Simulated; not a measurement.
Misses of the computed equilibrium volume against measured values for 10 crystals, in order of the measured value (5.67 to 30.32 Å³/atom). Calculated with an electronic-structure code for static lattices; spin-orbit coupling is off unless named.

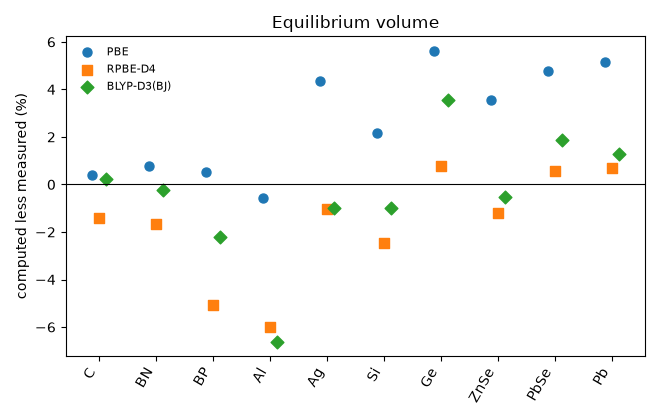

### Which level lies closest to the measurements, and where is the worst miss?

BLYP-D3(BJ) lies closest. Mean absolute errors: BLYP-D3(BJ) 1.9, RPBE-D4 2.1, PBE 2.8 %; mean signed errors: PBE +2.7, RPBE-D4 -1.7, BLYP-D3(BJ) -0.5. The worst miss is BLYP-D3(BJ) on Al (-6.6). Measured values as reported or quoted in arxiv:1608.01376; COD entry, doi:10.1107/S0108270187091509; arxiv:cond-mat/0702656; COD entry, doi:10.1063/1.1698520; COD entry, doi:10.1021/ja01156a043; COD entry, doi:10.1107/S0021889875010965; arxiv:1010.2317; arxiv:1906.04101; pmc:9320402, doi:10.3390/ma15145002.

Cost: 30 timed runs behind this took 3.5 s to 1.9 min of wall time each (median 18 s), on one thread of various AMD EPYC, Arm Neoverse and Intel Xeon processors. The hosts were shared, so the times are rough. The program was a development build.
